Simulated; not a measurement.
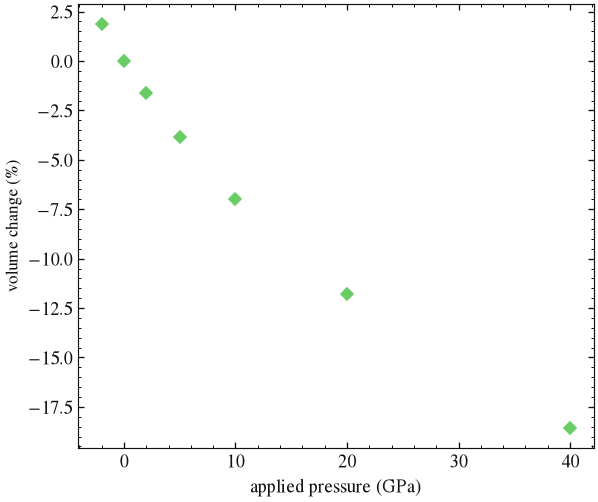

The plot gives the computed volume change against applied pressure for SbPd, space group P6_3/mmc (No. 194).

The given structure:
```
CELL_PARAMETERS angstrom
4.10980 0.00000 0.00000
-2.05490 3.55920 0.00000
0.00000 0.00000 5.63750
ATOMIC_POSITIONS crystal
Sb 0.33333 0.66667 0.25000
Sb 0.66667 0.33333 0.75000
Pd 0.00000 0.00000 0.00000
Pd 0.00000 0.00000 0.50000
```

Computed with an electronic-structure code: volume, enthalpy and cell of a crystal along a series of hydrostatic pressures at zero temperature, keeping its symmetry; changes are against the given cell; the k mesh follows the cell and the gap; plane waves with PAW datasets, Γ-centred k mesh; energies extrapolated to zero smearing. Level: r2SCAN, no spin polarisation.

- wave cutoff: 500 eV
- occupations: Gaussian
- k mesh at zero pressure: 12×12×8
- smearing width at zero pressure: 0.1 eV

From this curve and the settings, what does the calculation give for the change of a, change of c and enthalpy change at the same points?

The change of a falls from 0.59 % at applied pressure −2 GPa to −6.66 % at 40 GPa. The change of c falls from 0.65 % at applied pressure −2 GPa to −6.53 % at 40 GPa. The enthalpy change rises from −0.26 eV/atom at applied pressure −2 GPa to 4.58 eV/atom at 40 GPa.

```json
{"applied pressure (GPa)": "-2", "change of a (%)": "0.59", "change of c (%)": "0.65", "enthalpy change (eV/atom)": "-0.26"}
{"applied pressure (GPa)": "0", "change of a (%)": "0.00", "change of c (%)": "0.00", "enthalpy change (eV/atom)": "0.00"}
{"applied pressure (GPa)": "2", "change of a (%)": "-0.54", "change of c (%)": "-0.58", "enthalpy change (eV/atom)": "0.26"}
{"applied pressure (GPa)": "5", "change of a (%)": "-1.27", "change of c (%)": "-1.35", "enthalpy change (eV/atom)": "0.63"}
{"applied pressure (GPa)": "10", "change of a (%)": "-2.35", "change of c (%)": "-2.44", "enthalpy change (eV/atom)": "1.24"}
{"applied pressure (GPa)": "20", "change of a (%)": "-4.09", "change of c (%)": "-4.12", "enthalpy change (eV/atom)": "2.40"}
{"applied pressure (GPa)": "40", "change of a (%)": "-6.66", "change of c (%)": "-6.53", "enthalpy change (eV/atom)": "4.58"}
```

Timing: 7 timed runs behind this (inputs of 4 atoms) took 2.1 to 3.8 min of wall time each (median 2.9 min), on one thread of Arm Neoverse V1. Among them: r2SCAN cell relaxation, 3.8 min. Launch command: `dft run input.yaml --threads 1 --pin off --max-ram 2560MiB --backend cpu --events-out ev --progress --plain --runs-dir out`. The hosts were shared, so the times are rough. The program was a development build.
